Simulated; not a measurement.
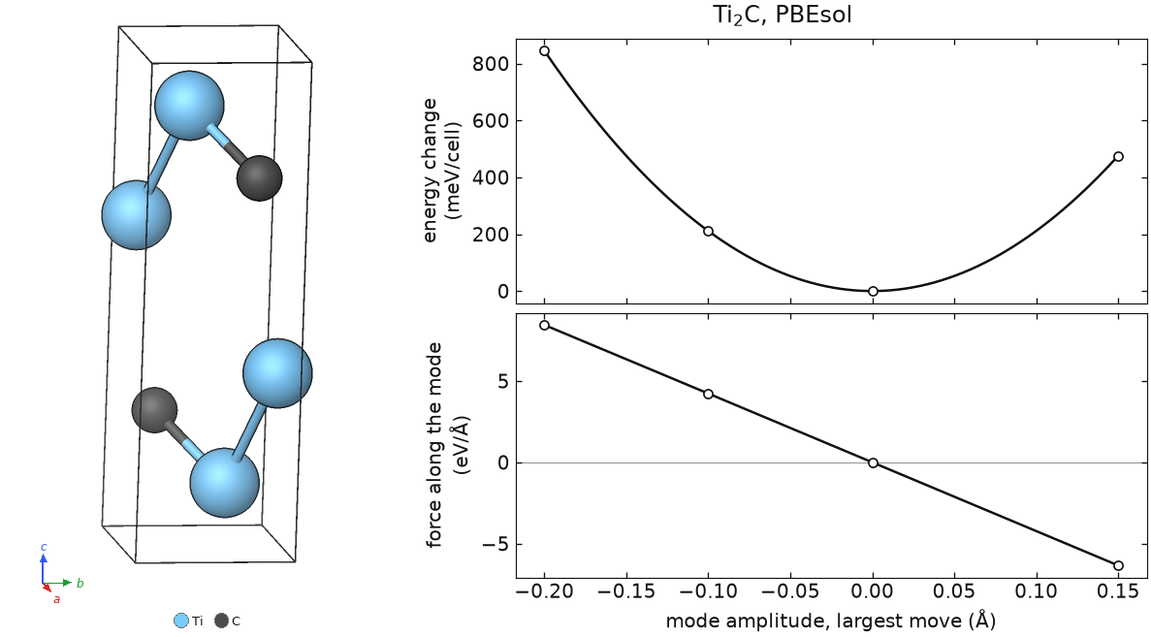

Plotted: energy change and force along the mode against mode amplitude for Ti₂C, space group R-3m (No. 166). The cell is drawn beside the plot.

Structure:
```yaml
crystal:
  lattice:
    - [1.52640, -2.64381, 0.00000]
    - [3.05281, 0.00000, 0.00000]
    - [1.52640, -0.88127, 9.54549]
  atoms:
    - { symbol: Ti, position: [0.87709, 0.87709, 0.36873] }
    - { symbol: Ti, position: [0.37709, 0.37709, 0.86873] }
    - { symbol: Ti, position: [0.62291, 0.62291, 0.13127] }
    - { symbol: Ti, position: [0.12291, 0.12291, 0.63127] }
    - { symbol: C, position: [0.75000, 0.75000, 0.75000] }
    - { symbol: C, position: [0.25000, 0.25000, 0.25000] }
```

Displacement pattern for amplitude 1 (x, y, z for each atom, in the order of the cell):
```csv
atom,x,y,z
Ti1,0.09,0.09,0.00
Ti2,-0.09,-0.09,0.00
Ti3,0.09,0.09,0.00
Ti4,-0.09,-0.09,0.00
C5,0.71,0.71,0.00
C6,-0.71,-0.71,0.00
```

Method: a normal mode of the cell frozen into a crystal at growing amplitude, by plane-wave density functional theory with PAW datasets, free energies less that of the undisturbed cell; scalar-relativistic. Level: PBEsol, no spin polarisation.

```
       setting                   value
   wave cutoff                  420 eV
        k mesh                18×18×18
   occupations                Gaussian
smearing width                 0.15 eV
       k shift  (0, 0, 0) (mesh steps)
         start                 relaxed
```

Question: Is the given structure stable along this path?

Answer: Yes: the energy rises on both sides of the starting structure, which is therefore a minimum along this path.

Question: What does the force along the mode do across the range?

Answer: It falls from 8.5 eV/Å at mode amplitude −0.20 Å to −6.3 eV/Å at 0.15 Å, and changes sign near 0.00 Å.

Cost: 4 of the runs behind this (PBEsol single point; inputs of 6 atoms) took 40 s to 2.9 min of wall time each, on 2 threads of Arm Neoverse V2 or Intel Xeon at 2.7 GHz. Launch command: `dft run input.yaml --threads 2 --pin off --max-ram 5120MiB --backend cpu --events-out ev --progress --plain --runs-dir out`. The hosts were shared, and the program was a development build.
